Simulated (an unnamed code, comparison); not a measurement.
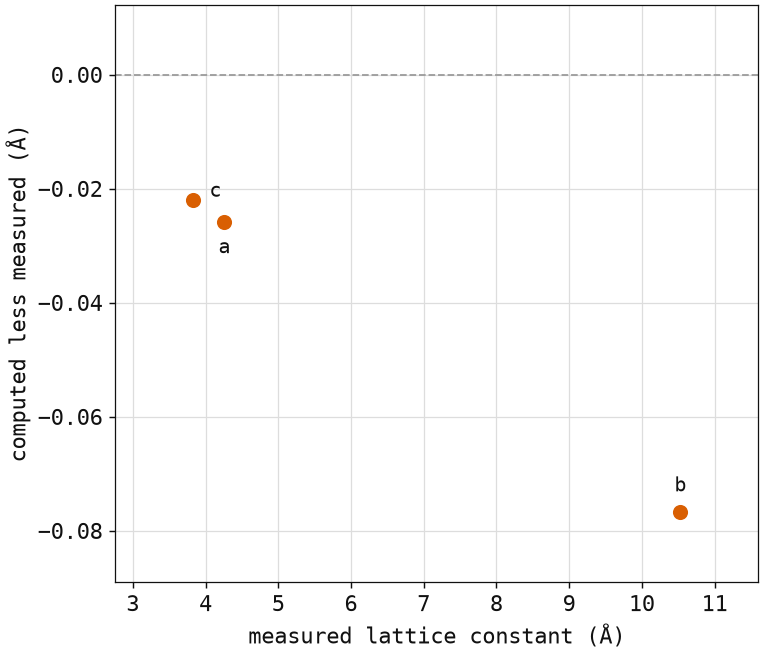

Method: density functional and related methods for the ideal system with static nuclei, beside a published experiment (unnamed code).

```csv
setting,value
measurement temperature,300 K
method,PBEsol
wave cutoff,420 eV
k mesh,10x10x12
```

Figure. Comparison of calculated and measured values of the lattice constant for YSi (orthorhombic Cmcm), space group Cmcm (No. 63). The deviations are plotted against the measured values.

The measurement: powder XRD, Rietveld; powder.

The mean deviation, computed less measured, is −0.04 Å and the mean absolute deviation 0.04 Å; every computed value is too low. The largest miss is that of b: 10.45 computed against 10.53 Å measured. The values, computed (measured): a 4.23 (4.26); b 10.45 (10.53); c 3.81 (3.83).

Notes kept with the whole set of runs made for this paper; some concern runs or levels that aren't shown here:
- Plain PBE (with or without D3, U or spin-orbit coupling) is not among the levels shown.
- r2SCAN is not among the levels shown.

Run times: 4 of the runs behind this (unnamed code; inputs of 4 atoms) took 9.5 s to 5.5 min of wall time each, on 2 threads of Intel Xeon at 2.5 GHz (Skylake/Cascade Lake). The hosts were shared with other jobs. The unnamed code was a development build.
